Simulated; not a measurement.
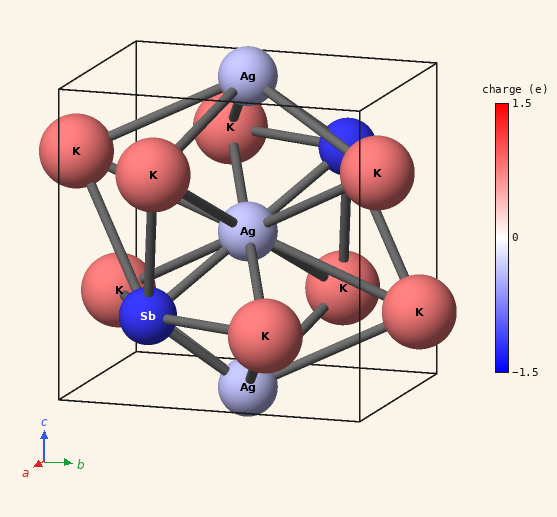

Crystal structure, ball-and-stick style, seen slightly off an axis. The outline marks the simulation cell. The atoms of this K$_{2}$AgSb cell are coloured by their Bader charge.

Results below were computed with an electronic-structure code, DFT, PAW plane waves, r2SCAN; the settings were an energy cutoff of 500 eV, Brillouin-zone sampling on a 4×4×4 mesh, Fermi-Dirac smearing of 0.1 eV, no spin polarisation.

**Which way does the charge move?**

Most positive: K; most negative: Sb. Charges: about K +0.8 e; Ag -0.3 e; Sb -1.2 e.

It goes back to a structure as deposited in the Crystallography Open Database, scaled to 101.0 % of the listed volume. This is the structure after a relaxation with DFT, PAW plane waves, r2SCAN.

Run time: the run behind this (8 atoms in its input) took 6.5 min of wall time on 2 threads (processor not recorded). The program was a development build.
